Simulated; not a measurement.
Cell and atoms:

```
CELL_PARAMETERS angstrom
5.12851 0.00000 0.00000
0.00000 5.12851 0.00000
0.00000 0.00000 2.79510
ATOMIC_POSITIONS crystal
Ge 0.50000 0.00000 0.75000
Ge 0.50000 0.50000 0.50000
Ge 0.00000 0.50000 0.25000
Ge 0.00000 0.00000 0.00000
```

> What does this file describe?

The element is germanium. The symmetry is that of I4_1/amd (No. 141), on a body-centred tetragonal lattice. Its structure type: β-tin type. The cell holds four atoms. The neighbours of Ge are six Ge at 2.66 to 2.80 Å. The bonds build a three-dimensional framework.

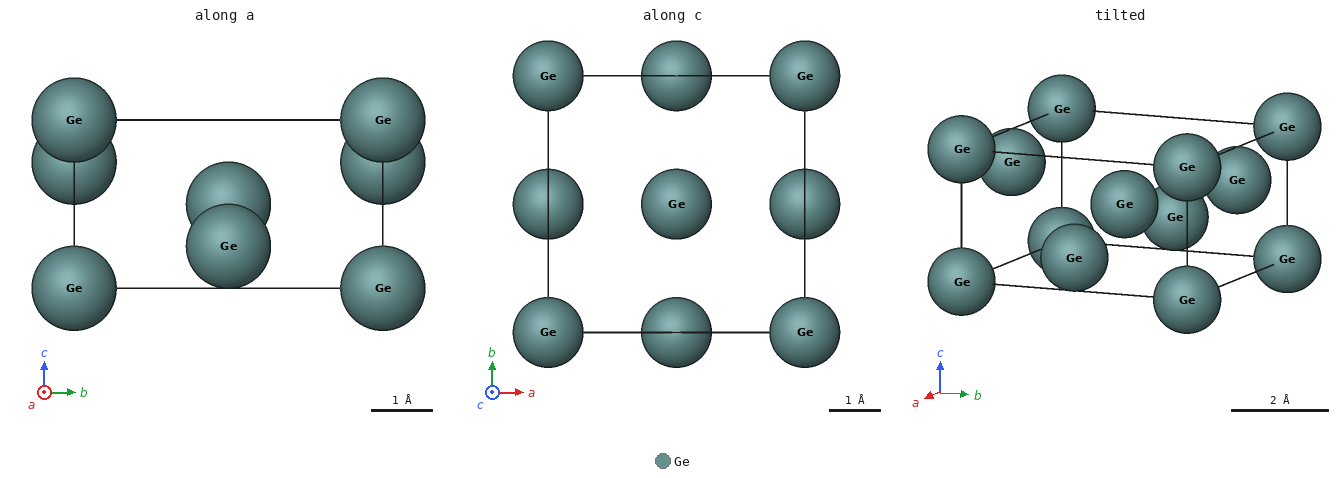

This spheres-only model is shown along the a axis, along the c axis and slightly off an axis. Thin lines show the conventional unit cell, with boundary atoms drawn in all their periodic places.

The structure comes from a structure listed in the Materials Project. The picture shows the end point of a geometry optimisation with DFT PBEsol, scalar-relativistic, plane waves, PAW.

Cost: the PBEsol cell relaxation behind this (2 atoms in its input) needed 46 s of wall time on one thread of Arm Neoverse V2, with a peak memory of 0.48 GiB. The host was shared, so the time is rough. The program was a development build.
